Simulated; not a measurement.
# Fermi surface of VPt$_{3}$ (I4/mmm)

```
V Pt
1.0
    -1.93050    1.93050    3.91200
     1.93050   -1.93050    3.91200
     1.93050    1.93050   -3.91200
V Pt
1 3
Direct
  0.00000 0.00000 0.00000
  0.50000 0.50000 0.00000
  0.75000 0.25000 0.50000
  0.25000 0.75000 0.50000
```

Theory: DFT PBE, scalar-relativistic, plane waves, PAW; levels and slopes on a dense k mesh at the converged density. No spin polarisation. The levels come from a k mesh of 24×24×24 points. The geometry was not relaxed (residual pressure 6 GPa).

Part 1: The sheets

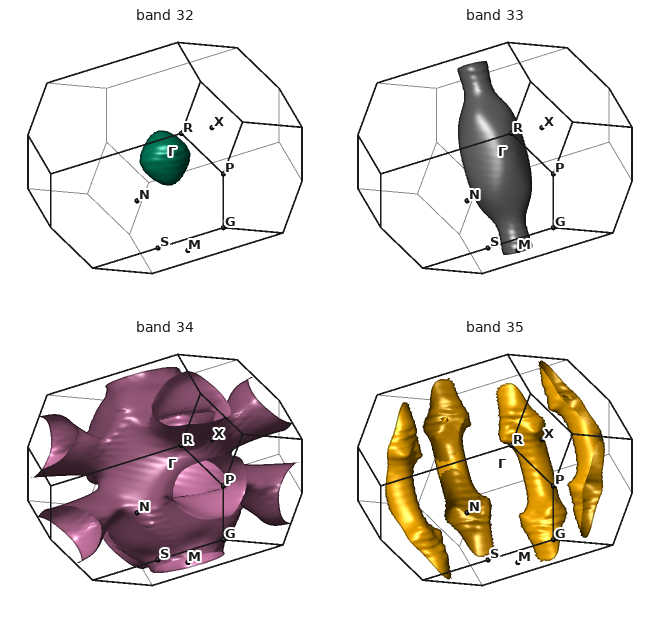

Fermi surface of this crystal. Each panel holds one band. The brighter face of a sheet looks towards empty states.

What does each sheet look like, and where are the electron and hole pockets?

Answer. Four bands cross the Fermi level; this is a three-dimensional metal.

Band 32: one hole pocket centred at Γ (0.91 % of the zone).
Band 33: one open hole tube parallel to Γ–M.
Band 34: a sheet that is open in all directions, neither an electron nor a hole pocket (the band is filled at X and N and empty at Γ, M and P).
Band 35: two open electron tubes parallel to Γ–M and specks under 0.04 % of the zone, which the mesh doesn't resolve and which may come from the interpolation.

Part 2: Weight on the atoms

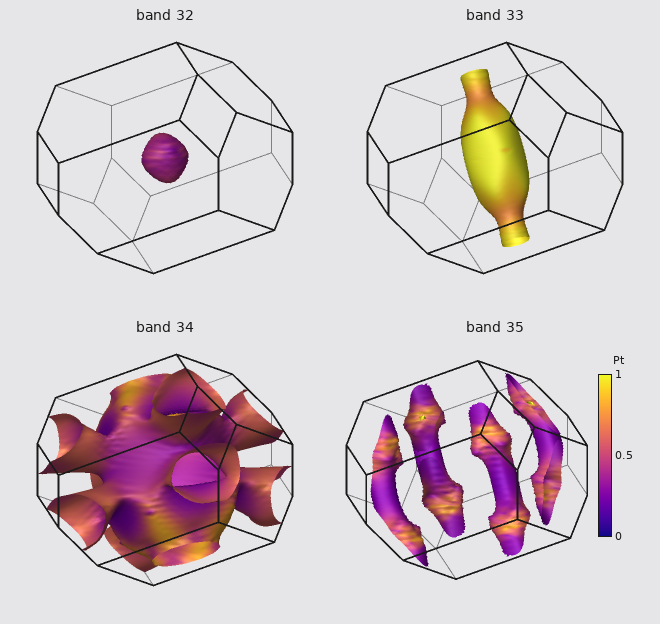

Fermi surface of this crystal, coloured by the weight of the states on Pt (Voronoi cells).

On which elements do the states at the Fermi level lie?

Answer. Band 32: V (57 %) and Pt (43 %). Band 33: Pt (93 %). Band 34: V (53 %) and Pt (47 %). Band 35: V (52 %) and Pt (48 %).

Part 3: Speeds

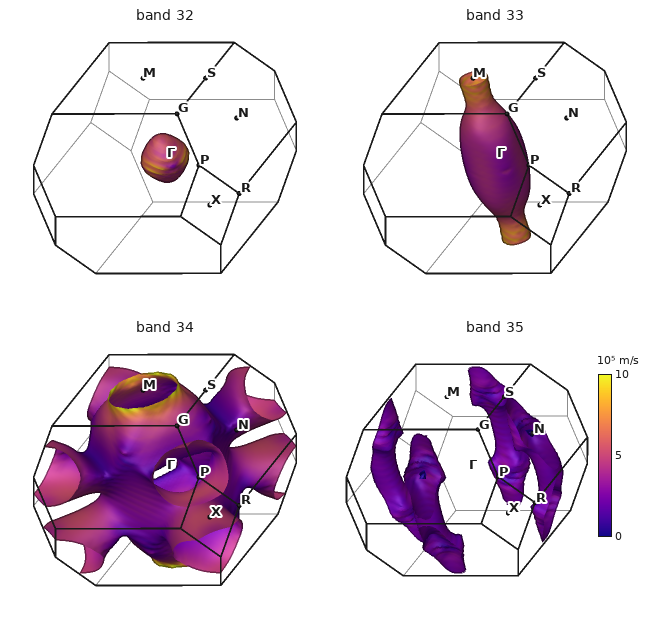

Fermi surface of this crystal, coloured by the Fermi speed.

Give the range and mean of the Fermi speed for each band.

Answer. Band 32: 4.5 to 8.6 × 10⁵ m/s over most of the sheet, 5.9 × 10⁵ m/s on average over states. Band 33: 3.1 to 8.3 × 10⁵ m/s over most of the sheet, 4.4 × 10⁵ m/s on average over states. Band 34: 1.6 to 7.2 × 10⁵ m/s over most of the sheet, 3.1 × 10⁵ m/s on average over states. Band 35: 1.5 to 3.1 × 10⁵ m/s over most of the sheet, 2.1 × 10⁵ m/s on average over states.

Which of these bands adds most to the density of states at the Fermi level?

Answer. Band 34, with 2.3 of 3.9 states/eV per cell.

Spin-orbit coupling is left out; with Pt it can split, shift or remove sheets. A magnetic state wasn't tried and may lie lower. Necks and pockets thinner than about two mesh steps aren't resolved, so separate pockets may in truth be joined.

Cost: 2.8 min on 1 thread of Arm Neoverse V1, on a shared host, peak memory 1.2 GiB.
